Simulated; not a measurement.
**Phonon calculation of TeO2 (part 2 of 2)**

TeO2 (12 atoms in the cell); DFT, PBEsol, plane waves, PAW, no spin polarisation; cutoff 420 eV, 4×4×4 k-mesh, fixed occupations. The structure derives from a Materials Project entry. The geometry comes from this level: PBEsol.

Geometry of the input (Å; fractional positions):
```
4.8380  0.0000  0.0000
0.0000  4.8380  0.0000
0.0000  0.0000  7.4695
Te 0.9794  0.9794  0.5000
Te 0.5206  0.4794  0.7500
Te 0.4794  0.5206  0.2500
Te 0.0206  0.0206  0.0000
O  0.7497  0.8583  0.3071
O  0.2503  0.1417  0.8071
O  0.8583  0.7497  0.6929
O  0.3583  0.7503  0.0571
O  0.1417  0.2503  0.1929
O  0.2497  0.6417  0.4429
O  0.7503  0.3583  0.9429
O  0.6417  0.2497  0.5571
```

Log, continued
```
  k-point 2: bands = ["-29.1682", "-29.1682", "-29.1543", "-29.1543", "-29.1233", "-29.1233", "-29.1228", "-29.1228", "-29.0717", "-29.0717", "-29.0717", "-29.0717", "-29.0255", "-29.0255", "-29.0221", "-29.0221", "-28.9801", "-28.9801", "-28.9734", "-28.9734", "-11.2633", "-11.2633", "-9.5362", "-9.5362", "-9.1508", "-9.1508", "-8.9497", "-8.9497", "-3.4291", "-3.4291", "-0.1177", "-0.1177", "1.9144", "1.9144", "3.1496", "3.1496", "4.0492", "4.0492", "4.1321", "4.1321", "4.4489", "4.4489", "4.8206", "4.8206", "5.5164", "5.5164", "6.0572", "6.0572", "6.4593", "6.4593", "7.1500", "7.1500", "7.4379", "7.4379", "7.8807", "7.8807", "11.9637", "11.9637", "12.5194", "12.5194", "13.2205", "13.2205", "13.9047", "13.9047", "14.3338", "14.3338", "15.8626", "15.8626"]
  k-point 35: bands = ["-29.1613", "-29.1613", "-29.1613", "-29.1613", "-29.1231", "-29.1231", "-29.1231", "-29.1231", "-29.0717", "-29.0717", "-29.0717", "-29.0717", "-29.0235", "-29.0235", "-29.0235", "-29.0235", "-28.9769", "-28.9769", "-28.9769", "-28.9769", "-10.4377", "-10.4377", "-10.4377", "-10.4377", "-9.1146", "-9.1146", "-9.1146", "-9.1146", "-2.0639", "-2.0639", "-2.0639", "-2.0639", "2.5854", "2.5854", "2.5854", "2.5854", "3.4855", "3.4855", "3.4855", "3.4855", "5.4168", "5.4168", "5.4168", "5.4168", "6.4567", "6.4567", "6.4567", "6.4567", "6.8288", "6.8288", "6.8288", "6.8288", "7.5089", "7.5089", "7.5089", "7.5089", "12.2546", "12.2546", "12.2546", "12.2546", "13.4844", "13.4844", "13.4844", "13.4844", "15.0684", "15.0684", "15.0684", "15.0684"]
--- Phonons (Γ-DFPT): 5 representative perturbations + reference (Σ response iterations 30) ---
  k mesh reduced under 1 symmetry operation, with k and −k counted as one. Each operation leaves every solved perturbation unchanged. A smaller set is not considered because the run solves the response to a homogeneous field
  ASR residual: 3.441e-5 → 0.000e0 eV/Å²; symmetrization residual: 1.623e-10 eV/Å²
  ASR residual per site (eV/Å²): 3.44e-5 3.44e-5 3.44e-5 3.44e-5 5.07e-6 5.07e-6 5.07e-6 5.07e-6 5.07e-6 5.07e-6 5.07e-6 5.07e-6
  Γ frequencies (cm⁻¹): 0.00 0.00 0.00 62.08 89.55 122.68 122.68 128.11 141.62 142.15 167.29 170.57 170.57 203.12 203.12 212.60 215.69 258.25 262.61 279.00 279.00 296.87 315.30 315.30 323.99 323.99 373.02 396.40 528.80 530.11 592.60 592.60 596.64 709.52 709.52 722.89
  ε∞ (high-frequency dielectric tensor):
        5.747447     0.000000     0.000000
        0.000000     5.747447    -0.000000
        0.000000    -0.000000     6.578981
  ε⁰ (static dielectric tensor: ions relaxed, cell fixed):
       25.396920     0.000000    -0.000000
        0.000000    25.396920    -0.000000
       -0.000000    -0.000000    27.916331
  ε⁰ − ε∞ (ionic part):
       19.649472     0.000000    -0.000000
        0.000000    19.649472    -0.000000
       -0.000000    -0.000000    21.337350
  softest optical mode at Γ: 62.08 cm⁻¹; the repairs (sum rule, projections) moved no ω² at Γ by more than (0.42 cm⁻¹)²
  Born effective charges Z* (e; rows j = field, columns β = displacement):
    site 0:
         4.92578   -1.65578   -0.17143
        -1.65578    4.92578    0.17143
        -0.76919    0.76919    5.61836
    site 1:
         4.92578    1.65578   -0.17143
         1.65578    4.92578   -0.17143
        -0.76919   -0.76919    5.61836
    site 2:
         4.92578    1.65578    0.17143
         1.65578    4.92578    0.17143
         0.76919    0.76919    5.61836
    site 3:
         4.92578   -1.65578    0.17143
        -1.65578    4.92578   -0.17143
         0.76919   -0.76919    5.61836
    site 4:
        -2.69257   -1.67301   -0.77591
        -1.00139   -2.23320   -0.38211
        -1.10083   -1.15903   -2.80918
    site 5:
        -2.69257   -1.67301    0.77591
        -1.00139   -2.23320    0.38211
         1.10083    1.15903   -2.80918
    site 6:
        -2.23320   -1.00139    0.38211
        -1.67301   -2.69257    0.77591
         1.15903    1.10083   -2.80918
    site 7:
        -2.23320    1.00139   -0.38211
         1.67301   -2.69257    0.77591
        -1.15903    1.10083   -2.80918
    site 8:
        -2.23320   -1.00139   -0.38211
        -1.67301   -2.69257   -0.77591
        -1.15903   -1.10083   -2.80918
    site 9:
        -2.69257    1.67301    0.77591
         1.00139   -2.23320   -0.38211
         1.10083   -1.15903   -2.80918
    site 10:
        -2.69257    1.67301   -0.77591
         1.00139   -2.23320    0.38211
        -1.10083    1.15903   -2.80918
    site 11:
        -2.23320    1.00139    0.38211
         1.67301   -2.69257   -0.77591
         1.15903   -1.10083   -2.80918
  Z* charge neutrality: 7.202e-3 e pre-enforcement
  solved inside a basis spanned on kpoints, on 4×4×4 k-points, its susceptibility summed on 8×8×6: ε∞ is read to err by 3.2e-2, Z* by 2.5e-2 e (field_mesh: kpoints solves on kpoints); Z* is corrected for what the basis lacks
  optical modes at Γ without the LO–TO term, one row a degenerate level:
      ω (cm⁻¹)  modes    IR ((D/Å)²/amu)
         62.08      1             0.0000
         89.55      1             7.1838
        122.68      2             1.9376
        128.11      1             0.0000
        141.62      1             0.0000
        142.15      1             0.0000
        167.29      1             0.0000
        170.57      2            41.7520
        203.12      2            23.0627
        212.60      1             0.0000
        215.69      1             0.0000
        258.25      1             8.3018
        262.61      1             0.0000
        279.00      2            62.5550
        296.87      1            34.5487
        315.30      2             0.2491
        323.99      2             2.2087
        373.02      1             0.0000
        396.40      1             0.0000
        528.80      1            94.1646
        530.11      1             0.0000
        592.60      2            82.2638
        596.64      1             0.0000
        709.52      2            18.7308
        722.89      1             0.0000
  optical modes at Γ + LO–TO along q̂ = [1.0000, 0.0000, 0.0000]:
      ω (cm⁻¹)  modes    IR ((D/Å)²/amu)
         62.08      1             0.0000
         89.55      1             7.1838
        122.68      1             0.9688
        123.95      1             0.0222
        128.11      1             0.0000
        141.62      1             0.0000
        142.15      1             0.0000
        167.29      1             0.0000
        170.57      1            20.8760
        188.19      1             0.2520
        203.12      1            11.5314
        212.60      1             0.0000
        215.69      1             0.0000
        229.82      1             1.2683
        258.25      1             8.3018
        262.61      1             0.0000
        279.00      1            31.2775
        296.87      1            34.5487
        315.12      1             0.0221
        315.30      1             0.1245
        322.35      1             0.2133
        323.99      1             1.1043
        373.02      1             0.0000
        393.16      1            24.0832
        396.40      1             0.0000
        528.80      1            94.1646
        530.11      1             0.0000
        592.60      1            41.1319
        596.64      1             0.0000
        664.87      1            28.0481
        709.52      1             9.3654
        722.89      1             0.0000
        752.21      1            62.4706
  optical modes at Γ + LO–TO along q̂ = [0.0000, 1.0000, 0.0000]:
      ω (cm⁻¹)  modes    IR ((D/Å)²/amu)
         62.08      1             0.0000
         89.55      1             7.1838
        122.68      1             0.9688
        123.95      1             0.0222
        128.11      1             0.0000
        141.62      1             0.0000
        142.15      1             0.0000
        167.29      1             0.0000
        170.57      1            20.8760
        188.19      1             0.2520
        203.12      1            11.5314
        212.60      1             0.0000
        215.69      1             0.0000
        229.82      1             1.2683
        258.25      1             8.3018
        262.61      1             0.0000
        279.00      1            31.2775
        296.87      1            34.5487
        315.12      1             0.0221
        315.30      1             0.1245
        322.35      1             0.2133
        323.99      1             1.1043
        373.02      1             0.0000
        393.16      1            24.0832
        396.40      1             0.0000
        528.80      1            94.1646
        530.11      1             0.0000
        592.60      1            41.1319
        596.64      1             0.0000
        664.87      1            28.0481
        709.52      1             9.3654
        722.89      1             0.0000
        752.21      1            62.4706
  optical modes at Γ + LO–TO along q̂ = [0.0000, 0.0000, 1.0000]:
      ω (cm⁻¹)  modes    IR ((D/Å)²/amu)
         62.08      1             0.0000
        113.11      1             0.8936
        122.68      2             1.9376
        128.11      1             0.0000
        141.62      1             0.0000
        142.15      1             0.0000
        167.29      1             0.0000
        170.57      2            41.7520
        203.12      2            23.0627
        212.60      1             0.0000
        215.69      1             0.0000
        262.61      1             0.0000
        264.04      1             0.2865
        279.00      2            62.5550
        315.30      2             0.2491
        323.99      2             2.2087
        353.23      1             8.9078
        373.02      1             0.0000
        396.40      1             0.0000
        530.11      1             0.0000
        592.60      2            82.2638
        596.64      1             0.0000
        708.93      1           134.1110
        709.52      2            18.7308
        722.89      1             0.0000
--- Phonons (arbitrary-q DFPT): 1 explicit q-point ---
  q = [0, 0, 0] (of the zone-centre solve; hermiticity 1.21e-11, symmetrization 1.27e-12): -0.00 -0.00 -0.00 62.08 89.55 122.68 122.68 128.11 141.62 142.15 167.29 170.57 170.57 203.12 203.12 212.60 215.69 258.25 262.61 279.00 279.00 296.87 315.30 315.30 323.99 323.99 373.02 396.40 528.80 530.11 592.60 592.60 596.64 709.52 709.52 722.89
  sum rule: each row above includes the acoustic sum rule's correction from the zone centre's row sums; it moved no ω² by more than (0.33 cm⁻¹)²
```

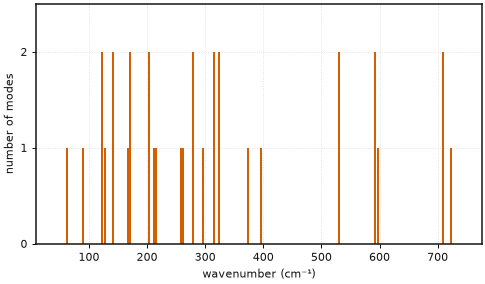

Fig. 1: Optical phonons at the zone centre (no LO–TO term); neighbouring modes closer than 3 cm⁻¹ are counted in one stick. 33 modes from 62 to 723 cm⁻¹, none imaginary.

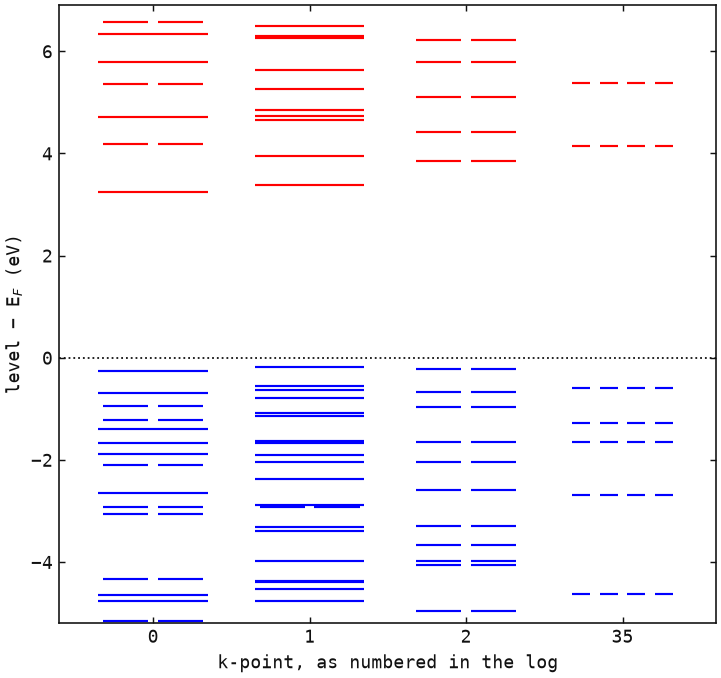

Fig. 2: Kohn–Sham levels near the Fermi level (dotted) at the few k-points that the log prints; levels within 0.02 eV of each other stand side by side. Among these points the highest filled and lowest empty levels are 3.42 eV apart; the gap on the full mesh, 2.91 eV, has an edge at a point that isn't printed.

Results in brief

- outcome: converged
- space group (tolerance 0.01 Å): P4₁2₁2 (92)
- electrons treated: 112
- free energy: −32085.0462 eV
- Fermi energy: 8.106 eV
- gap on the k-point mesh: 2.91 eV
- ε∞ (xx, yy, zz): 5.75, 5.75, 6.58
- Born charges (mean of the diagonal): all 4 Te atoms (5.16 e); all 8 O atoms (−2.58 e)
- wall time: 67 s (CPU time 1.8 min)
- peak memory: 3.3 GiB

Remarks

Notes on the run: the k-point mesh is coarse for the field response.

Hardware: one NVIDIA H100 GPU, with 2 threads of AMD EPYC 7R13 (Zen 3). The host was shared, and the program was a development build.
